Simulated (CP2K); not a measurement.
## TlCl: 6 runs along one coordinate

System: TlCl (Pm-3m, 2 atoms in the cell).
Method: Kohn-Sham DFT of a periodic cell, PBEsol, GTH-PBE with UZH-TZVP basis, no spin polarisation (CP2K 2026.2).

The 6 runs differ only in the geometry, by an even scaling of the cell at fixed fractional positions. The structure derives from an entry of the Crystallography Open Database.

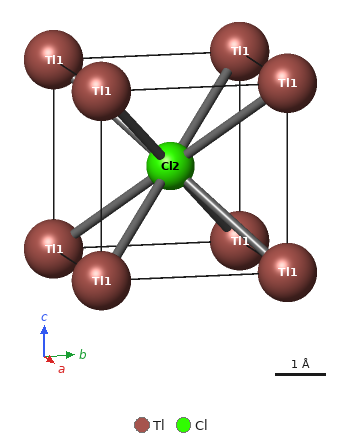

Figure 1. The structure of run 4 (ball-and-stick view of the cell of the calculation, seen slightly off an axis; atoms are numbered from 1 in the order of the input).

### Input of run 4
```
&GLOBAL
  PROJECT tlcl_eos
  RUN_TYPE ENERGY_FORCE
  PRINT_LEVEL LOW
&END GLOBAL
&FORCE_EVAL
  METHOD QS
  STRESS_TENSOR ANALYTICAL
  &DFT
    BASIS_SET_FILE_NAME BASIS_MOLOPT_UZH
    POTENTIAL_FILE_NAME POTENTIAL_UZH
    WFN_RESTART_FILE_NAME previous-RESTART.kp
    &MGRID
      CUTOFF 450
      REL_CUTOFF 60
      NGRIDS 5
    &END MGRID
    &QS
      METHOD GPW
      EPS_DEFAULT 1.0E-9
    &END QS
    &KPOINTS
      SCHEME MONKHORST-PACK 7 7 7
      GAMMA_CENTERED T
      SYMMETRY T
      SYMMETRY_BACKEND SPGLIB
    &END KPOINTS
    &SCF
      SCF_GUESS RESTART
      EPS_SCF 1.0E-6
      MAX_SCF 100
      ADDED_MOS 10
      CHOLESKY OFF
      EPS_EIGVAL 1.0E-7
      &DIAGONALIZATION ON
        ALGORITHM STANDARD
      &END DIAGONALIZATION
      &MIXING ON
        METHOD BROYDEN_MIXING
        ALPHA 0.4
        BETA 1.5
        NBUFFER 8
      &END MIXING
      &SMEAR ON
        METHOD FERMI_DIRAC
        ELECTRONIC_TEMPERATURE [K] 300.557
      &END SMEAR
    &END SCF
    &XC
      &XC_FUNCTIONAL
        &GGA_X_PBE_SOL
        &END GGA_X_PBE_SOL
        &GGA_C_PBE_SOL
        &END GGA_C_PBE_SOL
      &END XC_FUNCTIONAL
    &END XC
    &PRINT
      &KPOINTS ON
      &END KPOINTS
      &MULLIKEN ON
      &END MULLIKEN
      &MO ON
        ENERGIES T
        OCCUPATION_NUMBERS T
        &EACH
          QS_SCF 0
        &END EACH
        ADD_LAST NUMERIC
      &END MO
    &END PRINT
  &END DFT
  &SUBSYS
    &CELL
      A 3.8593914685 0.0000000000 0.0000000000
      B 0.0000000000 3.8593914685 0.0000000000
      C 0.0000000000 0.0000000000 3.8593914685
      PERIODIC XYZ
    &END CELL
    &COORD
      Tl  0.0000000000 0.0000000000 0.0000000000
      Cl  1.9296957343 1.9296957343 1.9296957343
    &END COORD
    &KIND Tl
      BASIS_SET TZVP-MOLOPT-PBE-GTH-q13
      POTENTIAL GTH-PBE-q13
    &END KIND
    &KIND Cl
      BASIS_SET TZVP-MOLOPT-PBE-GTH-q7
      POTENTIAL GTH-PBE-q7
    &END KIND
    &PRINT
      &ATOMIC_COORDINATES ON
      &END ATOMIC_COORDINATES
      &CELL ON
      &END CELL
    &END PRINT
  &END SUBSYS
  &PRINT
    &FORCES ON
    &END FORCES
    &STRESS_TENSOR ON
    &END STRESS_TENSOR
  &END PRINT
&END FORCE_EVAL
```

Command:
```bash
OMP_NUM_THREADS=2 cp2k.psmp -i tlcl_eos.inp -o tlcl_eos.out
```

Run 2 differs from it as follows:
```diff
-      A 3.8593914685 0.0000000000 0.0000000000
-      B 0.0000000000 3.8593914685 0.0000000000
-      C 0.0000000000 0.0000000000 3.8593914685
+      A 3.7821828372 0.0000000000 0.0000000000
+      B 0.0000000000 3.7821828372 0.0000000000
+      C 0.0000000000 0.0000000000 3.7821828372
-      Cl  1.9296957343 1.9296957343 1.9296957343
+      Cl  1.8910914186 1.8910914186 1.8910914186
```

### Results, with one run withheld

```tsv
run	volume per atom (Å³)	free energy per atom, from the lowest run given (meV)	pressure (GPa)	gap on the mesh (eV)
1	26.488	0.10	0.66	2.27
2	27.052	?	?	?
3	27.615	0.00	−0.58	2.33
4	28.743	7.58	−1.53	2.38
5	29.306	13.68	−1.92	2.41
6	29.870	21.08	−2.27	2.43
```

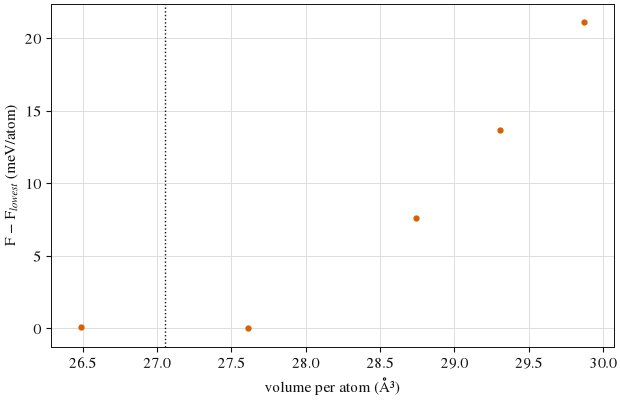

Figure 2. Free energy per atom of the runs given; the dotted line marks run 2.

Fit the runs given and predict run 2.

A cubic polynomial in V^(−2/3) (the Birch–Murnaghan form), fitted to the 5 runs given, misses them by under 0.01 meV per atom. With x = V^(−2/3) − 0.10753 Å⁻², it reads F = 4.2629 − 3054.8 x + 4.3184e+05 x² + 2.4253e+06 x³ (meV per atom). At run 2 it gives −1.04 meV per atom, and the run itself gives −1.04. The slope of the fit gives a pressure −dF/dV of 0.00 GPa there, and the run prints 0.00 GPa. The fit has its minimum at 27.052 Å³ per atom, where V d²F/dV² gives 29.6 GPa: the bulk modulus at this level, since symmetry fixes the shape and the positions. The gap on the mesh goes, without turning, from 2.27 eV in run 1 to 2.43 eV in run 6; run 2 has 2.30 eV. These are gaps of this functional on this mesh, which can miss the band edges; they aren't the measured gap.

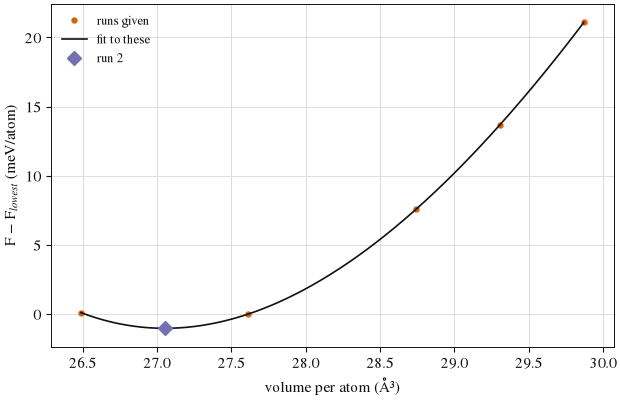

Figure 3. The fit and the withheld run.

### Some lines of the output (run 2)
```
[...]
 MO| Band gap:            0.164494 a.u.          4.476121 eV
 MO| Band gap:            0.184955 a.u.          5.032870 eV
 MO| Band gap:            0.203412 a.u.          5.535132 eV
 MO| Band gap:            0.210020 a.u.          5.714940 eV
 MO| Band gap:            0.181057 a.u.          4.926804 eV
 MO| Band gap:            0.181693 a.u.          4.944120 eV
 MO| Band gap:            0.178563 a.u.          4.858936 eV
 MO| Band gap:            0.130788 a.u.          3.558933 eV
 MO| Band gap:            0.109147 a.u.          2.970048 eV
 MO| Band gap:            0.084552 a.u.          2.300765 eV
 MO| Band gap:            0.187682 a.u.          5.107096 eV
 MO| Band gap:            0.173803 a.u.          4.729417 eV
 MO| Band gap:            0.160656 a.u.          4.371667 eV
 MO| Band gap:            0.166314 a.u.          4.525643 eV
```

Notes: Spin–orbit coupling is left out, which matters for Tl.

Time and hardware: 6 timed runs behind this (PBEsol single point; inputs of 2 atoms) took 13 to 24 s of wall time each (median 15 s), on 2 threads of Arm Neoverse V1. The hosts were shared with other jobs.
